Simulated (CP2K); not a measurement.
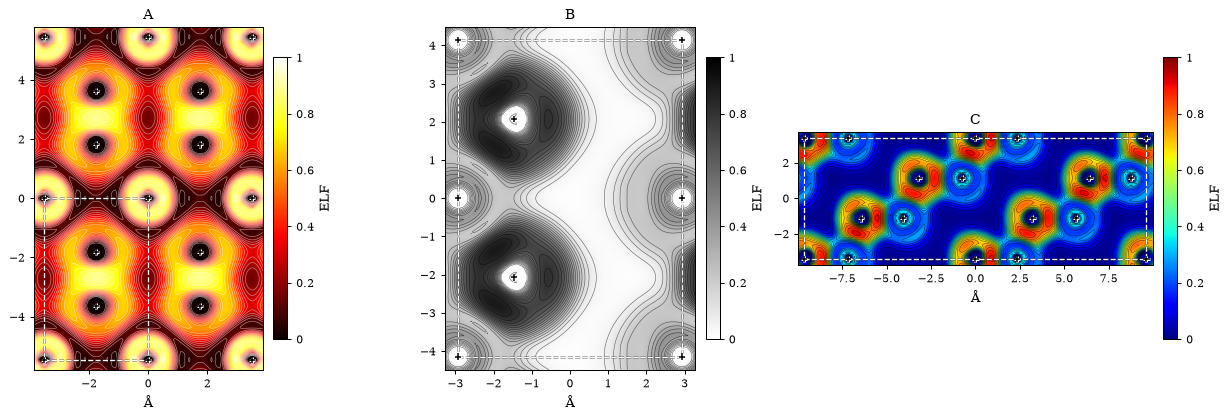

The ELF of 3 systems, each on a plane through atoms (crosses mark nuclei in the plane).

Computed with Kohn-Sham DFT of a periodic cell, PBE, GTH-PBE with UZH-TZVP basis (CP2K).

System 1: Ga2AsP, the (110) plane of the conventional cell. Space group R3m; a cell that goes back to a database of computed crystals (as listed there, or changed since), not necessarily the ambient phase; computed pressure about 4 GPa in this cell.

```
As Ga P
1.0
    -1.13468    1.71035    3.35169
     1.13468   -3.76286    0.00000
    18.15053    5.47322    3.35169
As Ga P
3 6 3
Direct
  0.66667 0.33333 0.20840
  0.33333 0.66667 0.54173
  0.00000 0.00000 0.87507
  0.33333 0.66667 0.16418
  0.00000 0.00000 0.49751
  0.66667 0.33333 0.83084
  0.00000 0.00000 0.00244
  0.66667 0.33333 0.33578
  0.33333 0.66667 0.66911
  0.33333 0.66667 0.04165
  0.00000 0.00000 0.37498
  0.66667 0.33333 0.70831
```

System 2: InP, the (110) plane of the conventional cell. Space group F-43m; computed pressure about 4 GPa in this cell.

```
In P
1.0
     4.14435    2.39274   -3.38385
     0.00000    4.78549    3.38385
     4.14435   -2.39274    3.38385
In P
4 4
Direct
  0.00000 0.00000 0.00000
  0.00000 0.50000 0.50000
  0.50000 0.50000 0.00000
  0.50000 0.00000 0.50000
  0.25000 0.75000 0.25000
  0.25000 0.25000 0.75000
  0.75000 0.25000 0.25000
  0.75000 0.75000 0.75000
```

System 3: ScB2, the (110) plane of the conventional cell. Space group P6/mmm.

Match each panel to its system.

Answer. Panel A is system 3, ScB2: the plane holds Sc and B. B–B (1.82 Å): the ELF peaks at about 0.90 between the atoms. Panel B is system 2, InP: the plane holds In and P. In–P (2.54 Å): the ELF peaks at about 0.90 in the valence shell of P, 0.9 Å from its nucleus, and is about 0.55 at the midpoint. Panel C is system 1, Ga2AsP: the plane holds As, Ga and P. Ga–P (2.36 Å): the ELF peaks at about 0.90 between the atoms: a shared electron pair.

Cost: 3 timed runs behind this (PBE single point; inputs of 2 to 4 atoms) took 72 s to 4.7 min of wall time each, on one thread of various Arm Neoverse and Intel Xeon processors. Launch command of the longest: `OMP_NUM_THREADS=1 cp2k.psmp -i ga2asp_scf.inp -o ga2asp_scf.out`. The hosts were shared with other jobs, which can slow a run.
